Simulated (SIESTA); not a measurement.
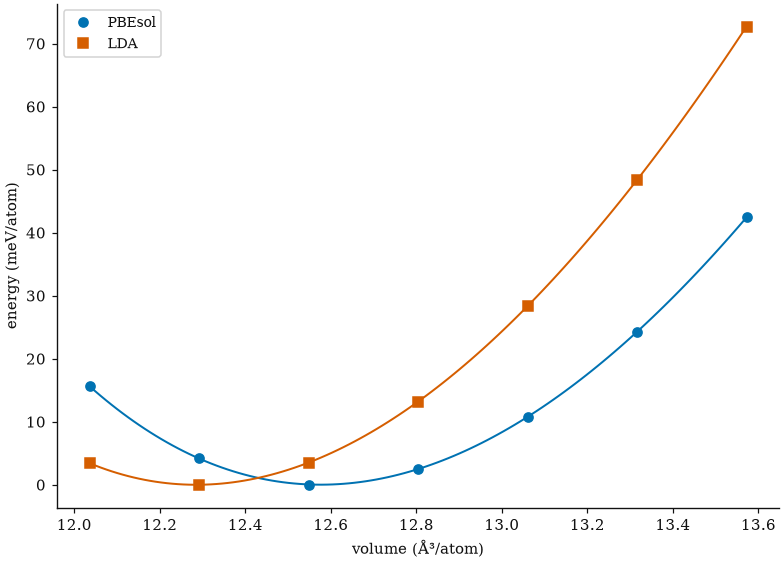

The picture above shows the energy against volume, with one curve for each functional, for CoSi₂ (space group Fm-3m).

Calculation (SIESTA 5.4.2): DFT in numerical atomic orbitals with pseudopotentials, collinear spins; energies at scaled volumes of the given cell, shape and fractions fixed, counted from the fit's minimum, third-order Birch-Murnaghan fit. All runs: collinear spin.

```tsv
setting	value
occupations	Fermi–Dirac
smearing width	0.05 eV
potentials	PseudoDojo 0.4 standard, converted to PSML, two zetas on semicore shells
```

Settings that differ: PBEsol: k mesh 9×9×9; LDA: k mesh 7×7×7.

Q: Order the curves by fitted equilibrium volume, smallest first.

A: LDA 12.285, PBEsol 12.576 Å³/atom.

Q: Order the curves by fitted bulk modulus, smallest first.

A: PBEsol 198.6, LDA 208.5 GPa.

Note: mulliken charges mean little with such far-reaching orbitals; short basis over semicore shells.

Cost: 15 of the runs behind this (SIESTA; inputs of 3 atoms) needed 2.3 to 19 min of wall time each (median 2.7 min), on one thread of Arm Neoverse V2 or Intel Xeon 6975P-C (Granite Rapids). The hosts were shared, so the times are rough.
